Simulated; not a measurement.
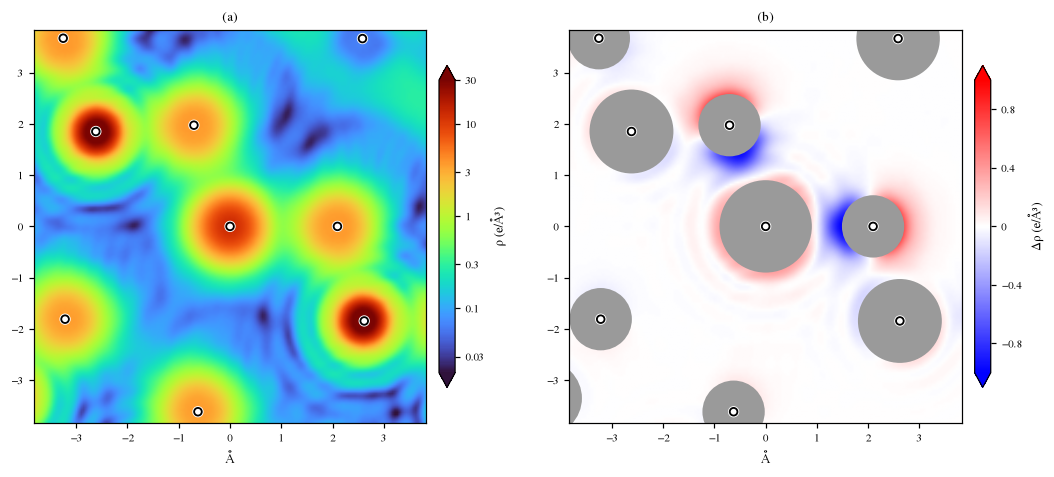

A point defect in AlGa3N4, in a 64-site supercell (relaxed): (a) valence pseudo-density and (b) its difference from the perfect crystal, on a plane through the defect site (centre) and two of its neighbours; periodic copies of the defect may show near the edges. Circles mark nuclei; grey discs cover the cores in (b).

Host space group Pm; k mesh 2×2×1, Gaussian smearing of 0.05 eV; spin-polarised. The host cell comes from a database of computed structures, not from a measurement. Periodic copies of the defect are only 8.2 Å apart, so its states may overlap. The defect started at one place with small seeded moments; other sites and spin states weren't tried.

Computed with an electronic-structure code, DFT PBE, scalar-relativistic, plane waves, PAW.

> Which defect is it: In on a gallium site, interstitial Li or a nitrogen vacancy?

In on a gallium site: the site holds an atom whose density differs from that of its host twins. Counted by group, the number of valence electrons is unchanged (the map also holds the semicore shells that the PAW files keep).

Time and hardware: 3 timed runs behind this (inputs of 64 atoms) needed 19 s to 4.2 min of wall time each, on 8 threads of Arm Neoverse N1. Launch command: `dft run input.yaml --threads 8 --pin off --max-ram 16384MiB --backend cpu --events-out ev --progress --plain --runs-dir out`. The machines were shared with other jobs. The program was a development build.
